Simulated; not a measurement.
# WSi$_{2}$: one change and its effect

System: WSi$_{2}$ (I4/mmm, 3 atoms in the cell).
Method of run 1: Kohn-Sham DFT of a periodic cell, LDA, all-electron LAPW, scalar-relativistic, no spin polarisation.

The structure derives from an entry of the Crystallography Open Database. Text and figures count atoms from 1; the logs count them from 0 in places.

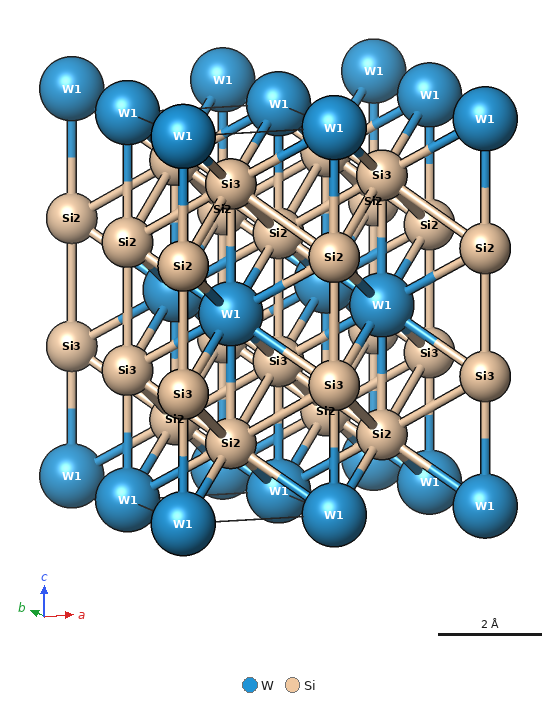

**Figure 1.** The structure (ball-and-stick view of the cell 2 times as large as that of the calculation, set on its symmetry axes, repeated 2 × 2 × 1, seen slightly off an axis; atoms are numbered from 1 in the order of the input). Near neighbours in the crystal (not all of them lie inside the picture): W has 10 Si at 2.56 to 2.57 Å; Si has 5 Si at 2.54 to 2.58 Å and 5 W at 2.56 to 2.57 Å.

## Input, run 1
```yaml
crystal:
  lattice:
    - [-1.5740969181, 1.5740969181, 3.8350306363]
    - [1.5740969181, -1.5740969181, 3.8350306363]
    - [1.5740969181, 1.5740969181, -3.8350306363]
  atoms:
    - { symbol: W, position: [0.0, 0.0, 0.0] }
    - { symbol: Si, position: [0.6653, 0.6653, 0.0] }
    - { symbol: Si, position: [0.3347, 0.3347, 0.0] }
kpoints:
  mp_grid: { grid: [12, 12, 12] }
scf:
  occupations: { method: fermi_dirac, width: 0.05 }
hamiltonian:
  xc: lda
  pseudopotentials: { kind: all_electron, lapw: { basis_error: 0.002 } }
output:
  forces: true
  stress: true
  eigenvalues: true
```

Launched with:
```bash
dft run input.yaml --threads 2 --pin off --max-ram 6144MiB --backend cpu --events-out ev --progress --plain --runs-dir out
```

Hardware: 2 threads of AMD EPYC (Zen 5), 32 GiB of memory available, shared host.

## Output, shortened to warnings, some set-up lines, iterations and results (run 1)
```
Basis set: ecut = 231.01886382650142 eV, 309 PW (Γ), FFT grids on a1+a3, a2+a3, a3, exchange–correlation at level 2
Symmetry: 16 space group operations
k-points: 163 of 1728
Initial density: superposition of atomic densities (chi_scale 0.1, normalization cell, long waves kept (reshape's long-wave potential 0.00 eV rms))
[...]
SCF iter   1: F=—  HF=-454679.276846 eV  |F-HF|=—  |Δ(HF+E_count)|=         —  Δρ=2.83e-2  dr2=2.37e-1  ethr=3.82e-4  ⟨swp⟩=2.6  Hψ=40253  notcnv=0
SCF iter   2: F=—  HF=-454679.092584 eV  |F-HF|=—  |Δ(HF+E_count)|=   1.84e-1  Δρ=1.21e-2  dr2=3.53e-2  ethr=3.82e-4  ⟨swp⟩=2.2  Hψ=18444  notcnv=0  defer=1
SCF iter   3: F=—  HF=-454679.076531 eV  |F-HF|=—  |Δ(HF+E_count)|=   1.61e-2  Δρ=3.76e-3  dr2=4.46e-3  ethr=5.70e-5  ⟨swp⟩=2.0  Hψ=18050  notcnv=0
SCF iter   4: F=—  HF=-454679.067444 eV  |F-HF|=—  |Δ(HF+E_count)|=         —  Δρ=1.89e-3  dr2=2.57e-3  ethr=7.19e-6  ⟨swp⟩=2.1  Hψ=17333  notcnv=0
SCF iter   5: F=—  HF=-454679.066360 eV  |F-HF|=—  |Δ(HF+E_count)|=   1.08e-3  Δρ=6.49e-4  dr2=1.11e-4  ethr=1.78e-7  ⟨swp⟩=2.0  Hψ=29859  notcnv=0
SCF iter   6: F=—  HF=-454679.066326 eV  |F-HF|=—  |Δ(HF+E_count)|=   3.47e-5  Δρ=1.47e-4  dr2=7.06e-6  ethr=1.78e-7  ⟨swp⟩=2.0  Hψ=17293  notcnv=0
SCF iter   7: F=—  HF=-454679.066324 eV  |F-HF|=—  |Δ(HF+E_count)|=   1.11e-6  Δρ=2.64e-5  dr2=2.02e-7  ethr=1.14e-8  ⟨swp⟩=2.0  Hψ=17293  notcnv=0
SCF iter   8: F=-454679.066324 eV  HF=-454679.066324 eV  |F-HF|=6.40e-10  |Δ(HF+E_count)|=   1.08e-8  Δρ=2.84e-6  dr2=1.88e-9  ethr=3.25e-10  ⟨swp⟩=2.0  Hψ=17293  notcnv=0
SCF 1 converged in 8 iterations: F = -454679.066324 eV  dr2 = 1.88e-9
SCF converged after 8 iterations
Free energy (F): -454679.066324 eV
Harris-Foulkes:  -454679.066324 eV  (|F-HF|=6.40e-10)
Internal energy: -454679.064532 eV  (E = F + TS)
E sigma→0 (E₀):  -454679.065428 eV
Entropy (-TS):   -0.001792 eV (-0.597 meV/atom)
Fermi energy:    21.721939 eV
--- Per-component energies (eV) ---
  E_band       = -3437.095095
  E_kinetic    = 507233.917598
  E_xc         = -9664.193592
  E_electrostatic = -952248.788539  (all electrons and nuclei)
  E_smearing   = -0.001792  (= −TS)
  E_closure    = 0.000000  (closes the sum)
  E_atoms      = -454653.241671  (free atoms, spherical and without spin; not in F)
  Σ components = -454679.066324   (vs F -454679.066324, Δ=0.00e0)
  Basis errors (estimates in eV, not in F): energy 6.6e-4 per atom: plane waves 5.8e-4 (3.0e-4 summed), levels above the bands 1.7e-73, relativity 7.1e-9, radial functions 8.6e-5, core shells 5.2e-7; eigenvalues (radial functions only) 4.2e-6; not estimated: angular momenta, meshes, grids; target …
--- Forces (eV/Å), atoms counted from 1 ---
  atom   1  W      0.00000000     0.00000000     0.00000000
  atom   2  Si     0.00000000     0.00000000     0.11623911
  atom   3  Si     0.00000000     0.00000000    -0.11623911
  max |Σ_I F_I| component: 2.78e-17 eV/Å
--- Stress (GPa, compression-positive) ---
        8.863257       0.000000       0.000000
        0.000000       8.863257      -0.000000
        0.000000      -0.000000      10.901239
  P = ⅓ Tr σ = 9.5426 GPa (95.426 kbar)
```

Run 2 used a changed input.

## The two runs side by side

| quantity | run 1 | run 2 |
| --- | --- | --- |
| outcome | converged | converged |
| free energy per atom (eV) | −151559.6888 | −151610.3892 |
| energy per atom, smearing taken to zero (eV) | −151559.6885 | −151610.3889 |
| gap on the mesh (eV) | 0.00 | 0.00 |
| pressure (GPa) | 9.54 | 14.00 |
| largest force (eV/Å) | 0.116 | 0.193 |
| SCF iterations | 8 | 9 |
| irreducible k-points | 163 | 163 |
| plane waves at Γ | 309 | 309 |
| wall time (shared host) | 7.3 s | 7.9 s |

Which change of the input explains these differences?

The change (lines with − go, lines with + come):
```diff
-  xc: lda
+  xc: pbesol
```

The total energies belong to different methods, so their difference says nothing on which is more stable or more accurate. The pressure goes from 9.54 to 14.00 GPa. The largest force goes from 0.116 to 0.193 eV/Å. The functional changes from LDA to PBEsol. Along LDA, PBEsol, PBE and RPBE the binding weakens and the preferred volume grows, so the same cell is under more pressure with the later ones. The SCF takes 9 iterations against 8.

## Output, shortened to warnings, some set-up lines, iterations and results (run 2)
```
Basis set: ecut = 230.69785330644754 eV, 309 PW (Γ), FFT grids on a1+a3, a2+a3, a3, exchange–correlation at level 2
Symmetry: 16 space group operations
k-points: 163 of 1728
Initial density: superposition of atomic densities (chi_scale 0.1, normalization cell, long waves kept (reshape's long-wave potential 0.00 eV rms))
[...]
SCF iter   1: F=—  HF=-454831.370826 eV  |F-HF|=—  |Δ(HF+E_count)|=         —  Δρ=2.82e-2  dr2=2.22e-1  ethr=3.58e-4  ⟨swp⟩=2.7  Hψ=40329  notcnv=0
SCF iter   2: F=—  HF=-454831.249028 eV  |F-HF|=—  |Δ(HF+E_count)|=   1.22e-1  Δρ=2.11e-2  dr2=2.37e-1  ethr=3.58e-4  ⟨swp⟩=2.0  Hψ=18411  notcnv=0
SCF iter   3: F=—  HF=-454831.189299 eV  |F-HF|=—  |Δ(HF+E_count)|=   5.97e-2  Δρ=1.12e-2  dr2=5.07e-2  ethr=3.58e-4  ⟨swp⟩=2.0  Hψ=18183  notcnv=0
SCF iter   4: F=—  HF=-454831.169624 eV  |F-HF|=—  |Δ(HF+E_count)|=   1.97e-2  Δρ=4.07e-3  dr2=9.58e-3  ethr=8.17e-5  ⟨swp⟩=2.0  Hψ=17436  notcnv=0
SCF iter   5: F=—  HF=-454831.169438 eV  |F-HF|=—  |Δ(HF+E_count)|=         —  Δρ=9.19e-4  dr2=6.84e-4  ethr=1.10e-6  ⟨swp⟩=2.0  Hψ=29883  notcnv=0
SCF iter   6: F=—  HF=-454831.167701 eV  |F-HF|=—  |Δ(HF+E_count)|=   1.74e-3  Δρ=4.07e-4  dr2=6.45e-5  ethr=1.10e-6  ⟨swp⟩=2.0  Hψ=17297  notcnv=0
SCF iter   7: F=—  HF=-454831.167689 eV  |F-HF|=—  |Δ(HF+E_count)|=   1.21e-5  Δρ=1.95e-4  dr2=2.25e-5  ethr=1.04e-7  ⟨swp⟩=2.0  Hψ=17291  notcnv=0
SCF iter   8: F=—  HF=-454831.167685 eV  |F-HF|=—  |Δ(HF+E_count)|=   3.63e-6  Δρ=4.04e-5  dr2=7.21e-7  ethr=3.63e-8  ⟨swp⟩=2.0  Hψ=17291  notcnv=0
SCF iter   9: F=-454831.167685 eV  HF=-454831.167685 eV  |F-HF|=2.21e-8  |Δ(HF+E_count)|=   5.50e-8  Δρ=1.25e-5  dr2=5.60e-8  ethr=1.16e-9  ⟨swp⟩=2.0  Hψ=17293  notcnv=0
SCF 1 converged in 9 iterations: F = -454831.167685 eV  dr2 = 5.60e-8
SCF converged after 9 iterations
Free energy (F): -454831.167685 eV
Harris-Foulkes:  -454831.167685 eV  (|F-HF|=2.21e-8)
Internal energy: -454831.165914 eV  (E = F + TS)
E sigma→0 (E₀):  -454831.166800 eV
Entropy (-TS):   -0.001771 eV (-0.590 meV/atom)
Fermi energy:    21.899114 eV
--- Per-component energies (eV) ---
  E_band       = -3429.786777
  E_kinetic    = 507502.682404
  E_xc         = -9818.286289
  E_electrostatic = -952515.562029  (all electrons and nuclei)
  E_smearing   = -0.001771  (= −TS)
  E_closure    = 0.000000  (closes the sum)
  E_atoms      = -454806.133930  (free atoms, spherical and without spin; not in F)
  Σ components = -454831.167685   (vs F -454831.167685, Δ=0.00e0)
  Basis errors (estimates in eV, not in F): energy 6.6e-4 per atom: plane waves 5.7e-4 (3.0e-4 summed), levels above the bands 9.5e-74, relativity 3.7e-8, radial functions 8.4e-5, core shells 5.1e-7; eigenvalues (radial functions only) 4.2e-6; not estimated: angular momenta, meshes, grids; target …
--- Forces (eV/Å), atoms counted from 1 ---
  atom   1  W      0.00000000     0.00000000    -0.00000000
  atom   2  Si     0.00000000     0.00000000     0.19297339
  atom   3  Si     0.00000000     0.00000000    -0.19297339
  max |Σ_I F_I| component: 8.33e-17 eV/Å
--- Stress (GPa, compression-positive) ---
       13.058946      -0.000000       0.000000
       -0.000000      13.058946      -0.000000
        0.000000      -0.000000      15.890218
  P = ⅓ Tr σ = 14.0027 GPa (140.027 kbar)
```

For both runs: Spin–orbit coupling is left out, which matters for W. For run 1: The cell is under a pressure of 9.5 GPa at this level, so it is not at its volume of zero pressure. For run 2: The cell is under a pressure of 14.0 GPa at this level, so it is not at its volume of zero pressure.
